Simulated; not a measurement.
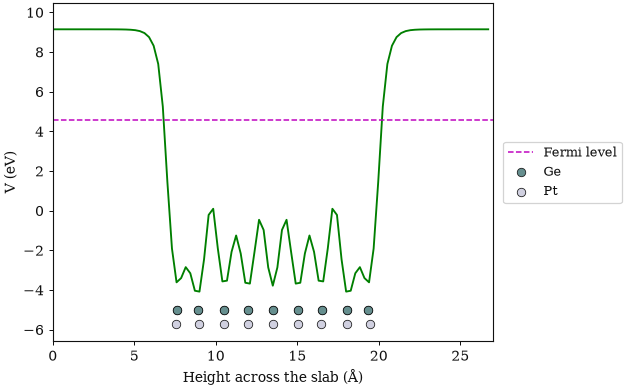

Describe the figure.

Plane-averaged electrostatic potential energy of an electron across the slab; circles at the bottom mark the heights of the atoms (positions after relaxation). System: a (001) slab cut from Ge₂Pt (Pnnm), ended by Ge₂Pt planes, 27 atoms in the cell. Computed with an electronic-structure code: DFT PBE, scalar-relativistic, plane waves, PAW, no spin polarisation, 6×6×1 k mesh, 420 eV cutoff, Gaussian smearing of 0.1 eV.

The work function is 4.56 eV, the same on both faces. The two vacuum levels agree, so the slab has no net dipole along its normal. The outermost atoms are 11.9 Å apart, which leaves 15.1 Å of vacuum in a cell 27.0 Å high.

Spin-orbit coupling is left out, which matters for Pt.

Timing: the PBE relaxation behind this (27 atoms in its input) took 23 min (wall time) on 4 threads of Arm Neoverse V1, with a peak memory of 6.3 GiB. The host was shared, so the time is rough. The program was a development build.
